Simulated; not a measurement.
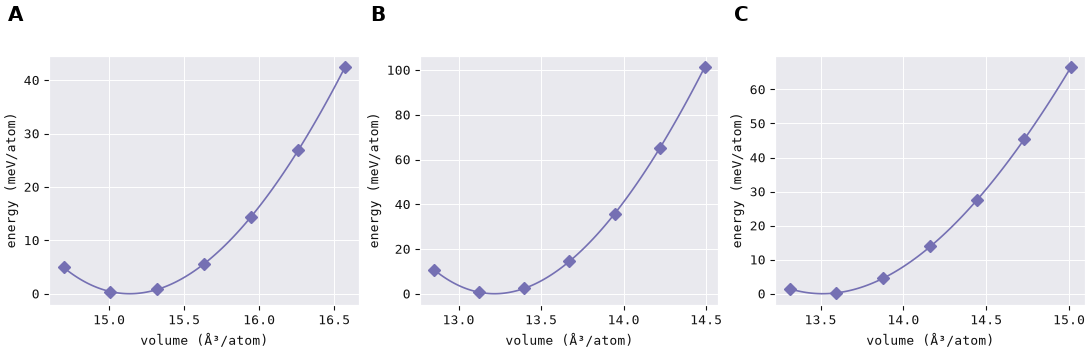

Each panel shows the energy against volume for one of these solids: Rh, Fm-3m (No. 225); TiAl₃, I4/mmm (No. 139); TiSi₂, Immm (No. 71).

Method: all-electron LAPW DFT, no spin polarisation; energies at scaled volumes of the given cell, shape and fractions fixed, counted from the fit's minimum, third-order Birch-Murnaghan fit. Level: LDA.

**Which panel belongs to which solid?**

A is TiAl₃ (energy from 0.39 meV/atom to 42.48 meV/atom, V0 15.14 Å³/atom, B0 117 GPa); B is Rh (energy from 1 meV/atom to 101 meV/atom, V0 13.22 Å³/atom, B0 319 GPa); C is TiSi₂ (energy from 0.24 meV/atom to 66.61 meV/atom, V0 13.51 Å³/atom, B0 155 GPa).

For TiAl₃, limits of the calculation: the atomic fractions, and in a volume scan the shape, are frozen while scaling, which makes layered, chain and framework solids too stiff.

For TiSi₂, limits of the calculation: the atomic fractions, and in a volume scan the shape, are frozen while scaling, which makes layered, chain and framework solids too stiff.

Run times: 3 timed runs behind this (LDA equation of state) needed 64 s to 5.4 min of wall time each, on 1 to 2 threads of various AMD EPYC, Arm Neoverse and Intel Xeon processors. The hosts were shared with other jobs. The program was a development build.
